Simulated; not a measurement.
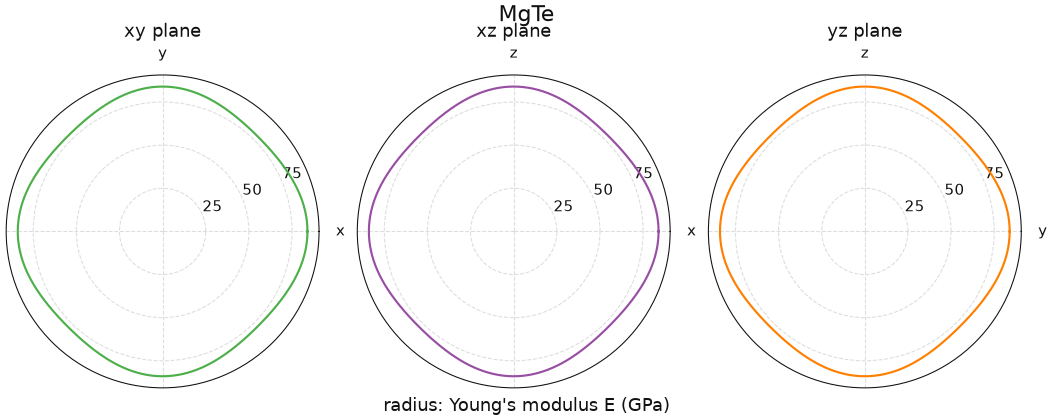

The picture above shows the Young's modulus as a function of direction in the xy, xz and yz planes for MgTe, space group Fm-3m (No. 225).

Starting cell:
```
CELL_PARAMETERS angstrom
0.00000 2.97240 2.97240
2.97240 0.00000 2.97240
2.97240 2.97240 0.00000
ATOMIC_POSITIONS crystal
Te 0.50000 0.50000 0.50000
Mg 0.00000 0.00000 0.00000
```

Method: plane-wave DFT, no spin polarisation; elastic constants in Voigt order on the axes of the given cell. Level: PBE.

- k mesh: 6×6×6
- occupations: fixed
- potentials: built-in PAW
- wave cutoff: 420 eV
- density cutoff: 1680 eV
- program settings: xc grid level 2, xc grid task forces

> Between which limits does E lie over all directions?

Over all directions E runs from 76 to 84 GPa, a ratio of 1.10, so the solid is nearly isotropic.

> What is E along the Cartesian axes and along their diagonal?

E is 84 GPa along x, y and z alike, and 76 GPa along the body diagonal x + y + z.

Cost: the PBE elastic-constant run behind this (2 atoms in its input) took 4.8 s on 2 threads of Arm Neoverse V1, with a peak memory of 0.34 GiB. The host was shared with other jobs. The program was a development build.
